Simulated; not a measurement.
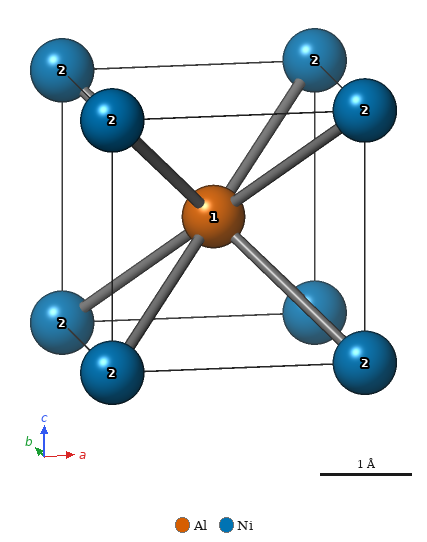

**Figure 1.** The structure (ball-and-stick view of the cell of the calculation, seen slightly off an axis; atoms are numbered from 1 in the order of the input). An atom can appear more than once, as a periodic image. Near neighbours in the periodic cell (some may lie outside the picture): Al has 8 Ni at 2.48 Å; Ni has 8 Al at 2.48 Å.

Single-point calculation, with input and output: AlNi

AlNi (2 atoms in the cell), computed with DFT PBEsol, scalar-relativistic, plane waves, PAW, spin-polarised.

The structure derives from a Materials Project entry. Figures and captions count atoms from 1; the log counts them from 0 in places.

**What the program printed**
```
Engine: dft, x86_64-unknown-linux-gnu
Pseudopotentials: kind: paw
Pseudopotential: Al, paw, valence charge 3, recommended cutoff 420 eV (normal), Al.paw
Pseudopotential: Ni, paw, valence charge 18, recommended cutoff 420 eV (normal), Ni.paw
Functional definition: PBEsol
  exchange = pbesol_x
  correlation = pbesol_c
Crystal: 2 atoms, lattice volume = 23.387 Å³
Basis set: ecut = 420 eV, 461 PW (Γ), exchange–correlation on 40×40×40 points (8 copies of the dense FFT grid, shifted against one another)
Bands: 16, of which v1, the nominal top of the filled ones, is band 11 counted from 1 (10 counted from 0)
Symmetry: 48 space group operations
Space group: Pm-3m (ITA 221), of the structure as read, at distance tolerance 2.9e-5 Å
Magnetic group: BNS 221.92 (UNI 1594), of the structure as read, at distance tolerance 2.9e-5 Å
k-points: 20 of 216
Non-local potential: Al, projectors of the file, l = 0: 2, l = 1: 2, l = 2: 1
Non-local potential: Ni, projectors of the file, l = 0: 3, l = 1: 2, l = 2: 3, l = 3: 1
PAW form: soft (Blöchl's): semilocal exchange-correlation on the pseudo side does not see the compensation charge
PAW frozen core: Al, regenerated for the run's functional, and the local potential with it (the file was generated under x = pbe(κ = 0.804, μ = 0.2195149727645171), c = pbe(β = 0.06672455060314922))
PAW frozen core: Ni, regenerated for the run's functional, and the local potential with it (the file was generated under x = pbe(κ = 0.804, μ = 0.2195149727645171), c = pbe(β = 0.06672455060314922))
PAW one-centre angular grid: Al, 110 points (default); XC on 64 Gauss nodes
PAW one-centre angular grid: Ni, 590 points (default); XC on 64 Gauss nodes
Initial density: superposition of atomic densities (chi_scale 0.1, normalization cell)
Starting moments: Σ|m| = 2 μB on 1 of 2 sites
Initial wavefunctions: pseudopotential atomic-orbital guess
Functional: x = pbesol(κ = 0.804, μ = 0.12345679012345678), c = pbesol(β = 0.046)
SCF iter   1: F=—  HF=-6330.549925 eV  |F-HF|=—  |Δ(HF+E_count)|=         —  Δρ=1.77e-1 (↑1.04e-1 ↓1.77e-1)  dr2=1.49e0  dr2_m=4.16e0  M=0.442 μB ∫|m|=0.537 μB  β_m=0.30  ethr=3.10e-3  ⟨swp⟩=4.4  Hψ=2833  notcnv=0
preconditioner: auto → none  [metal: Δε(μ)=0.023 eV  Ē_g=11.593 eV  σ=0.100 eV  W_gap=0.13  n_scr=6 (ndim 8)  ℏωp=27.7 eV  f_vac=0.000  D(μ)=1.15/eV (n_scr^D=6)  sad-step TF]
SCF iter   2: F=—  HF=-6330.415568 eV  |F-HF|=—  |Δ(HF+E_count)|=   1.34e-1  Δρ=1.33e-1 (↑1.33e-1 ↓1.20e-1)  dr2=2.30e-1  dr2_m=3.39e0  M=0.573 μB ∫|m|=0.695 μB  β_m=0.30  ethr=3.10e-3  ⟨swp⟩=2.7  Hψ=1303  notcnv=0  defer=46
Mixer restart at iter 2: flushing history
spin-set hold released at iteration 2 (the charge has settled, or the pull on large starting moments outlasts its swing): the magnetisation degrees of freedom join the quasi-Newton model from the next iteration; the mixer history was flushed
SCF iter   3: F=—  HF=-6330.539804 eV  |F-HF|=—  |Δ(HF+E_count)|=   1.24e-1  Δρ=1.14e-1 (↑9.69e-2 ↓1.14e-1)  dr2=1.95e-1  dr2_m=2.37e0  M=0.409 μB ∫|m|=0.544 μB  β_m=0.53  ethr=1.09e-3  ⟨swp⟩=2.5  Hψ=967  notcnv=0  defer=47
SCF iter   4: F=—  HF=-6334.006116 eV  |F-HF|=—  |Δ(HF+E_count)|=    3.47e0  Δρ=2.07e-1 (↑2.02e-1 ↓2.07e-1)  dr2=2.66e1  dr2_m=8.84e-3  M=0.374 μB ∫|m|=0.433 μB  β_m=0.19  ethr=9.30e-4  ⟨swp⟩=3.9  Hψ=1738  notcnv=0  defer=47  recentre
SCF iter   5: F=—  HF=-6330.757808 eV  |F-HF|=—  |Δ(HF+E_count)|=    3.25e0  Δρ=5.17e-2 (↑5.17e-2 ↓4.11e-2)  dr2=1.85e-2  dr2_m=4.60e-1  M=0.262 μB ∫|m|=0.340 μB  β_m=0.38  ethr=9.30e-4  ⟨swp⟩=3.7  Hψ=1810  notcnv=0  defer=40
SCF iter   6: F=—  HF=-6330.830330 eV  |F-HF|=—  |Δ(HF+E_count)|=   7.25e-2  Δρ=1.22e-2 (↑1.22e-2 ↓9.85e-3)  dr2=2.68e-3  dr2_m=2.58e-2  M=0.096 μB ∫|m|=0.121 μB  β_m=0.69  ethr=8.80e-5  ⟨swp⟩=2.2  Hψ=1329  notcnv=0  defer=47
SCF iter   7: F=—  HF=-6330.837216 eV  |F-HF|=—  |Δ(HF+E_count)|=   6.89e-3  Δρ=2.59e-3 (↑1.82e-3 ↓2.59e-3)  dr2=3.19e-3  dr2_m=1.73e-4  M=0.025 μB ∫|m|=0.027 μB  β_m=0.85  ethr=1.28e-5  ⟨swp⟩=2.1  Hψ=1038  notcnv=0  defer=47
SCF iter   8: F=—  HF=-6330.836979 eV  |F-HF|=—  |Δ(HF+E_count)|=   2.38e-4  Δρ=1.14e-3 (↑3.89e-4 ↓1.14e-3)  dr2=9.51e-5  dr2_m=1.19e-4  M=0.018 μB ∫|m|=0.019 μB  β_m=0.91  ethr=1.28e-5  ⟨swp⟩=1.2  Hψ=672  notcnv=0  defer=47
SCF iter   9: F=—  HF=-6330.837043 eV  |F-HF|=—  |Δ(HF+E_count)|=   6.44e-5  Δρ=2.98e-4 (↑2.98e-4 ↓2.97e-4)  dr2=1.34e-7  dr2_m=1.90e-5  M=0.008 μB ∫|m|=0.008 μB  β_m=0.96  ethr=4.53e-7  ⟨swp⟩=2.0  Hψ=806  notcnv=0  defer=47
SCF iter  10: F=—  HF=-6330.837065 eV  |F-HF|=—  |Δ(HF+E_count)|=   2.21e-5  Δρ=3.74e-5 (↑3.74e-5 ↓2.86e-5)  dr2=8.00e-8  dr2_m=1.81e-7  M=-0.000 μB ∫|m|=0.000 μB  β_m=0.89  ethr=6.40e-10  ⟨swp⟩=3.0  Hψ=1170  notcnv=0  defer=47
SCF iter  11: F=—  HF=-6330.837065 eV  |F-HF|=—  |Δ(HF+E_count)|=   9.96e-9  Δρ=3.97e-5 (↑4.98e-6 ↓3.97e-5)  dr2=2.21e-7  dr2_m=1.03e-7  M=-0.000 μB ∫|m|=0.000 μB  β_m=0.95  ethr=3.81e-10  ⟨swp⟩=8.7  Hψ=2919  notcnv=0
iter 12 did not close the SCF: its close was put off for a magnetic moment that had not settled (scf_convergence_deferred on its scf_iter line)
SCF iter  12: F=-6330.837065 eV  HF=-6330.837065 eV  |F-HF|=3.84e-10  |Δ(HF+E_count)|=   9.24e-9  Δρ=4.21e-6 (↑4.21e-6 ↓2.05e-6)  dr2=8.08e-10  dr2_m=2.08e-9  M=-0.000 μB ∫|m|=0.000 μB  β_m=0.89  ethr=3.81e-10  ⟨swp⟩=2.3  Hψ=1910  notcnv=0
iter 13 did not close the SCF: its close was put off for a magnetic moment that had not settled (scf_convergence_deferred on its scf_iter line)
SCF iter  13: F=-6330.837065 eV  HF=-6330.837065 eV  |F-HF|=7.28e-12  |Δ(HF+E_count)|=  8.69e-10  Δρ=7.22e-7 (↑7.22e-7 ↓5.28e-7)  dr2=7.05e-12  dr2_m=8.34e-11  M=-0.000 μB ∫|m|=0.000 μB  β_m=0.95  ethr=3.85e-12  ⟨swp⟩=1.2  Hψ=1560  notcnv=0
SCF iter  14: F=-6330.837065 eV  HF=-6330.837065 eV  |F-HF|=0.00e0  |Δ(HF+E_count)|=  3.64e-11  Δρ=3.29e-8 (↑1.48e-8 ↓3.29e-8)  dr2=7.92e-14  dr2_m=1.18e-13  M=-0.000 μB ∫|m|=0.000 μB  ethr=1.00e-12  ⟨swp⟩=1.1  Hψ=1414  notcnv=0
WARN: the starting moments were not kept: the SCF closed with an absolute magnetisation of 4.1e-7 μB, where they sum to 2 μB in size (1 site). That is at most 0.1 of that sum. Measured as dr2_m measures the in/out step, that magnetisation stands 3.9e-13 eV from none, at or under the dr2_threshold of 1.0e-7 eV: it is no larger than a step whose dr2_m would equal this threshold. The system may hold no moment; this SCF shows only that its start led to no more than that. To try another start: raise the starting moments (crystal.atoms[].spin, magnetization.per_species, magnetization.initial_magnetization, or on a non-collinear deck that types none of these the spinor_matrix: blocks that start its atoms; where the total moment is fixed, keep their sum and leave initial_magnetization as it is; typed ones take the place of any that the run laid by itself, positive ones on a crystal's lanthanoids without a Hubbard term where scf.initial_density.shell_occupations: [] is typed) or, if the notice of its spin-set hold's release reads "site moments contracting" or "site moments show no strong build", lengthen the hold (scf.mixing.spin_hold: { on: { confirm: 4 } }). Each may lead to a state that holds a moment. A second SCF, from the converged charge density, with the starting moments and any scf.initial_density.shell_occupations laid on it anew, would have followed, and was not run: the deck does not ask for one (magnetization.retry_lost_moments is false, the default). To let it run, set magnetization.retry_lost_moments: true and run the deck again, where that key's refused combinations let it; where memory then withholds it, that run's warning says so.
SCF 1 converged in 14 iterations: F = -6330.837065 eV  dr2 = 7.92e-14
  greatest PAW one-centre occupation: 1.001 electrons in one spin orbital (limit 2), on the Ni atom at site 1 (counted from 0), in its partial waves of l = 1
```

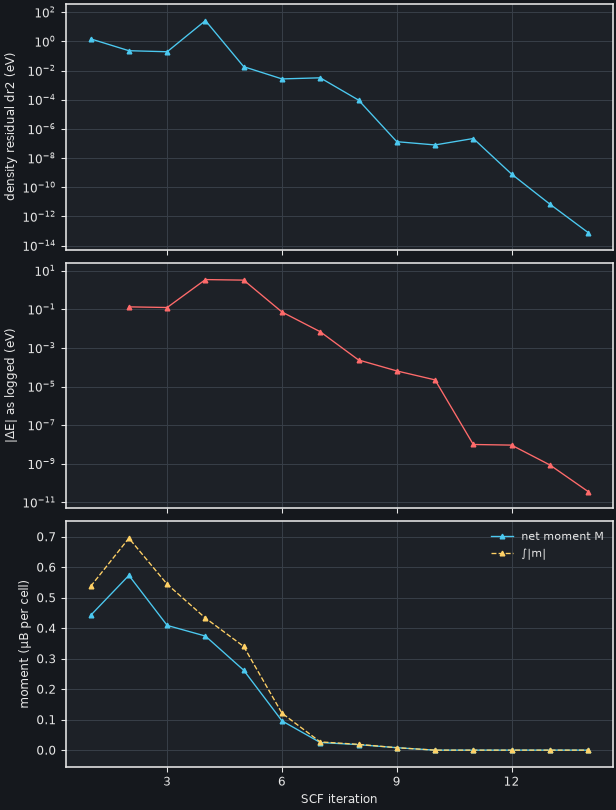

**Figure 2.** Convergence of the self-consistent field: density residual dr2, size of the energy change and magnetic moment against the SCF iteration. The residual falls unevenly and jumps up by a factor of two or more 2 times on the way down. The net moment goes from 0.4 to 0.0 μB per cell, and ∫|m| falls to zero.

```
SCF converged after 14 iterations
Magnetization: -0.0000 μB (10.5000 up, 10.5000 down)
Absolute magnetization: 0.0000 μB (∫|ρ↑−ρ↓|, with the PAW one-centre terms)
Spin contamination: 0.0000 ħ² per cell (⟨S²⟩ above its minimum at these occupations)
Per-site moments (μB) at R_I (Å): [(-1.7343314006558552e-8, 1.021590332659532), (-3.7402093969721185e-7, 1.021590332659532)]
Free energy (F): -6330.837065 eV
Harris-Foulkes:  -6330.837065 eV  (|F-HF|=0.00e0)
Internal energy: -6330.830013 eV  (E = F + TS)
E sigma→0 (E₀):  -6330.833539 eV
Entropy (-TS):   -0.007052 eV (-3.526 meV/atom)
Fermi energy:    14.288773 eV
--- Per-component energies (eV) ---
  E_band       = -331.094281
  E_kinetic    = 312.187773
  E_local      = -4414.715795  (includes V_loc(G=0)·N_el)
  E_nonlocal   = 648.589309
  E_hartree    = 1898.320479
  E_xc         = -125.966459
  E_vxc        = -141.217122  (∫ρ·V_xc dr)
  E_paw        = -2052.659072  (= ΣΔE_a)
  E_vpaw       = -532.579807  (= ΣTr[D̂ρ^β])
  E_aug_tail   = 0.000380  (compensation charges beyond the density's cutoff)
  E_ewald      = -2596.803055
  E_core_change = 0.216428  (= ΣΔE_core)
  E_smearing   = -0.007052  (= −TS)
  E_closure    = -0.000000  (closes the sum)
  Σ components = -6330.837065   (vs F -6330.837065, Δ=0.00e0)
--- Forces (eV/Å), atoms counted from 1 ---
  atom   1  Al     0.00000000     0.00000000     0.00000000
  atom   2  Ni     0.00000000     0.00000000    -0.00000000
  max |Σ_I F_I| component: 2.47e-31 eV/Å
--- Stress (GPa, compression-positive) ---
        0.741185       0.000000       0.000000
        0.000000       0.741185       0.000000
        0.000000       0.000000       0.741185
  P = ⅓ Tr σ = 0.7412 GPa (7.412 kbar)
--- Band table (eV; the first three rows and the last of 40) ---
  k-point 0 ↑: bands = ["-88.8374", "-49.3848", "-49.3848", "-49.3848", "2.9157", "10.8672", "10.8672", "12.6386", "12.6386", "12.6386", "19.8015", "19.8015", "19.8015", "22.4200", "22.4200", "28.3236"]
  k-point 1 ↑: bands = ["-88.8370", "-49.3912", "-49.3843", "-49.3843", "3.4329", "10.7820", "10.9846", "12.4323", "12.4323", "12.6617", "16.6747", "20.4647", "20.4647", "22.4378", "24.9705", "30.2083"]
  k-point 2 ↑: bands = ["-88.8362", "-49.4039", "-49.3833", "-49.3833", "4.9389", "9.7334", "11.2316", "12.0699", "12.0699", "12.7083", "14.0809", "22.2089", "22.2089", "22.4815", "26.9810", "28.0665"]
  k-point 19 ↓: bands = ["-88.8326", "-49.4057", "-49.4057", "-49.4057", "10.0067", "10.0067", "10.0067", "13.2162", "13.2162", "16.1613", "16.1613", "16.1613", "18.1460", "18.8085", "18.8085", "18.8085"]
--- Löwdin populations: 2 sites ---
  site symbol       q [e]    m [muB]
     0     Al      3.2957    -0.0000
     1     Ni     17.5215    -0.0000
  spilling = 0.008707 (of n_electrons = 21.000000)
```

**File populations.tsv**
```
# site	symbol	l	j	q_up	q_dn
# orbitals = lowdin
# n_electrons = 21.000000
# spilling = 0.008707
0	Al	0_3S	-	0.445827	0.445827
0	Al	1_3P	-	1.202022	1.202022
1	Ni	0_3S	-	0.990146	0.990146
1	Ni	0_4S	-	0.263002	0.263002
1	Ni	1_3P	-	2.996231	2.996231
1	Ni	2_3D	-	4.511350	4.511351
```

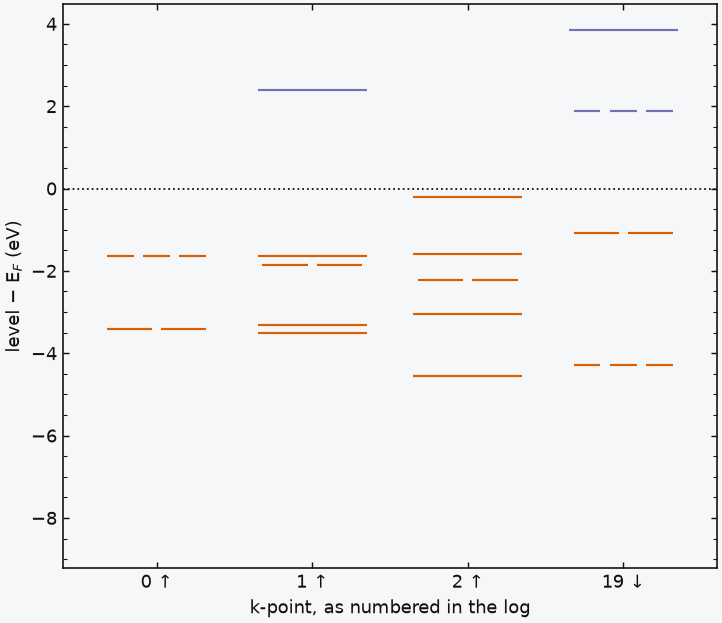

**Figure 3.** Kohn–Sham levels near the Fermi level (dotted) at the few k-points that the log prints; levels within 0.02 eV of each other stand side by side. The system is metallic on the full mesh.

The run was set up as follows.

**The input**
```yaml
crystal:
  lattice:
    - [2.85971129, 0.0, 0.0]
    - [0.0, 2.85971129, 0.0]
    - [0.0, 0.0, 2.85971129]
  atoms:
    - { symbol: Al, position: [0.5, 0.5, 0.5] }
    - { symbol: Ni, position: [0.0, 0.0, 0.0], spin: 2.0 }
basis:
  ecutwfc: 420
kpoints:
  mp_grid: { grid: [6, 6, 6] }
hamiltonian:
  xc: pbesol
scf:
  occupations: { method: gaussian, width: 0.1 }
  lower_state_search: "off"
output:
  forces: true
  stress: true
  eigenvalues: true
  populations: true
magnetization:
  spin_polarized: true
```

Run as:
```bash
dft run input.yaml --threads 1 --pin off --max-ram 2560MiB --backend cpu --events-out ev --progress --plain --runs-dir out
```

**Results in brief**

| quantity | value |
| --- | --- |
| outcome | converged |
| space group (tolerance 0.01 Å) | Pm-3m (221) |
| electrons treated | 21 |
| free energy | −6330.8371 eV |
| Fermi energy | 14.289 eV |
| gap on the k-point mesh | none (metallic) |
| net moment of the cell | 0.00 μB |
| integrated absolute moment | 0.00 μB |
| pressure | 0.74 GPa |
| largest force (length of the vector) | under 0.001 eV/Å |
| hardware | 1 thread of AMD EPYC (Zen 3), 192 GiB of memory available, shared host |
| wall time | 2 s |
| peak memory | 0.32 GiB |

The program warns: starting moments were lost or changed.
